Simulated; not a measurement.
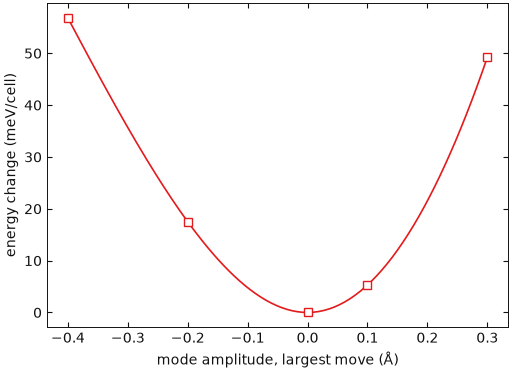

Energy change against mode amplitude for Te₂Mo, space group P-3m1 (No. 164).

The energy rises on both sides of the starting structure, which is therefore the lowest of these points. The energy change is 56.8 meV/cell at mode amplitude −0.4 Å and 49.2 meV/cell at 0.3 Å; the lowest computed point is at mode amplitude 0.0 Å (0.0 meV/cell), and no other minimum shows among the points.

How it was computed, with an electronic-structure code: a normal mode of the cell frozen into a crystal at growing amplitude, by plane-wave density functional theory with PAW datasets, free energies less that of the undisturbed cell; scalar-relativistic. Level: LDA, no spin polarisation.

wave cutoff 420 eV; k mesh 12×12×2; occupations Gaussian; smearing width 0.05 eV; k shift (0, 0, 0) (mesh steps); start relaxed.

Structure:
```xyz
6
Lattice="3.4699 0.0000 0.0000 -1.7350 3.0050 0.0000 0.0000 0.0000 25.1285" Properties=species:S:1:pos:R:3 pbc="T T T"
Te    0.0000    2.0034    1.6385
Te    1.7350    1.0017   19.8990
Te    1.7350    1.0017   23.4900
Te    0.0000    2.0034    5.2295
Mo    0.0000    2.0034   21.6917
Mo    1.7350    1.0017    3.4368
```

Displacement pattern for amplitude 1 (x, y, z for each atom, in the order of the cell):
```
atom      x      y     z
 Te1  -0.67  -0.67  0.00
 Te2   0.71   0.71  0.00
 Te3   0.67   0.67  0.00
 Te4  -0.71  -0.71  0.00
 Mo5   0.68   0.68  0.00
 Mo6  -0.68  -0.68  0.00
```

Run times: 5 of the runs behind this (LDA single point; inputs of 6 atoms) took 20 to 78 s of wall time each (median 60 s), on 2 threads of AMD EPYC 7R43 (Zen 3). Launch command: `dft run input.yaml --threads 2 --pin off --max-ram 5120MiB --backend cpu --events-out ev --progress --plain --runs-dir out`. The hosts were shared, so the times are rough. The program was a development build.
